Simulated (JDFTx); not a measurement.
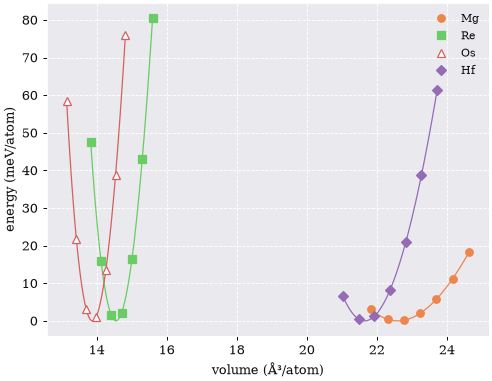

The plot gives the computed energy against volume, with one curve for each element, for Hf, Mg, Os and Re (all in space group P6_3/mmc (No. 194)).

Calculation (JDFTx 1.7.0 (patched build)): plane-wave DFT, no spin polarisation; energies at scaled volumes of the given cell, shape and fractions fixed, counted from the fit's minimum, third-order Birch-Murnaghan fit. Level: PBEsol.

- occupations: Fermi–Dirac
- smearing width: 0.05 eV
- potentials: PseudoDojo SR PBEsol 0.4.1 standard

Settings that differ: Mg: density cutoff 9140 eV, wave cutoff 1140 eV, k mesh 10×10×5; Re: density cutoff 7840 eV, wave cutoff 980 eV, k mesh 11×11×6; Os: density cutoff 8050 eV, wave cutoff 1010 eV, k mesh 11×11×6; Hf: density cutoff 6310 eV, wave cutoff 789 eV, k mesh 10×10×5.

The numbers behind the figure:

Mg:
| volume (Å³/atom) | energy (meV/atom) |
| --- | --- |
| 21.84 | 3.03 |
| 22.31 | 0.42 |
| 22.77 | 0.16 |
| 23.24 | 2.01 |
| 23.70 | 5.77 |
| 24.17 | 11.24 |
| 24.63 | 18.27 |

Re:
| volume (Å³/atom) | energy (meV/atom) |
| --- | --- |
| 13.83 | 47.45 |
| 14.13 | 16.00 |
| 14.42 | 1.47 |
| 14.71 | 2.15 |
| 15.01 | 16.48 |
| 15.30 | 43.02 |
| 15.60 | 80.51 |

Os:
| volume (Å³/atom) | energy (meV/atom) |
| --- | --- |
| 13.14 | 58.54 |
| 13.42 | 21.64 |
| 13.70 | 3.13 |
| 13.98 | 1.00 |
| 14.26 | 13.46 |
| 14.54 | 38.90 |
| 14.82 | 75.89 |

Hf:
| volume (Å³/atom) | energy (meV/atom) |
| --- | --- |
| 21.04 | 6.48 |
| 21.49 | 0.47 |
| 21.93 | 1.27 |
| 22.38 | 8.28 |
| 22.83 | 20.96 |
| 23.28 | 38.83 |
| 23.72 | 61.39 |

Keep in mind: the atomic fractions, and in a volume scan the shape, are frozen while scaling, which makes layered, chain and framework solids too stiff.
